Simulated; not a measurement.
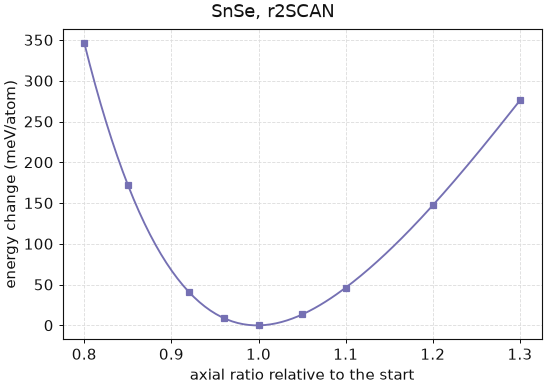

The figure shows the energy change against relative axial ratio for SnSe, space group P4/nmm (No. 129).

Structure:
```yaml
crystal:
  lattice:
    - [4.28533, 0.00000, 0.00000]
    - [0.00000, 4.28533, 0.00000]
    - [0.00000, 0.00000, 10.99069]
  atoms:
    - { symbol: Sn, position: [0.50000, 0.00000, 0.37223] }
    - { symbol: Sn, position: [0.00000, 0.50000, 0.62777] }
    - { symbol: Se, position: [0.50000, 0.00000, 0.61604] }
    - { symbol: Se, position: [0.00000, 0.50000, 0.38396] }
```

Calculation: deformation of a crystal at fixed volume, lengths along the axis scaled against those across it, fractional coordinates fixed, by plane-wave density functional theory with PAW datasets, free energies less that of the undisturbed cell, pressure positive in compression; scalar-relativistic. Level: r2SCAN, no spin polarisation.

wave cutoff 500 eV; k mesh 8×8×4; occupations Gaussian; smearing width 0.05 eV; k shift (0, 0, 0) (mesh steps); start as given; path tetragonal; axis direction (0, 0, 1) (Cartesian unit vector).

From this curve and the settings, what does the calculation give for the pressure and gap on the k mesh at the same points?

The pressure goes from 3.392 GPa at relative axial ratio 0.80 to 3.725 GPa at 1.30, not monotonically, with a low of 0.018 GPa at 1.00. The gap on the k mesh stays open and runs from 1.873 eV at relative axial ratio 0.80 to 0.350 eV at 1.30.

| axial ratio relative to the start | pressure (GPa) | gap on the k mesh (eV) |
| --- | --- | --- |
| 0.80 | 3.392 | 1.873 |
| 0.85 | 1.683 | 1.692 |
| 0.92 | 0.390 | 1.448 |
| 0.96 | 0.085 | 1.364 |
| 1.00 | 0.018 | 1.317 |
| 1.05 | 0.202 | 1.247 |
| 1.10 | 0.614 | 1.022 |
| 1.20 | 1.939 | 0.639 |
| 1.30 | 3.725 | 0.350 |

Keep in mind: reference crystal is not relaxed; the atomic fractions, and in a volume scan the shape, are frozen while scaling, which makes layered, chain and framework solids too stiff.

Cost: 9 of the runs behind this (r2SCAN single point; inputs of 4 atoms) took 17 to 22 s of wall time each (median 18 s), on one thread of Intel Xeon 6975P-C (Granite Rapids). Launch command: `dft run input.yaml --threads 1 --pin off --max-ram 2560MiB --backend cpu --events-out ev --progress --plain --runs-dir out`. The hosts were shared with other jobs. The program was a development build.
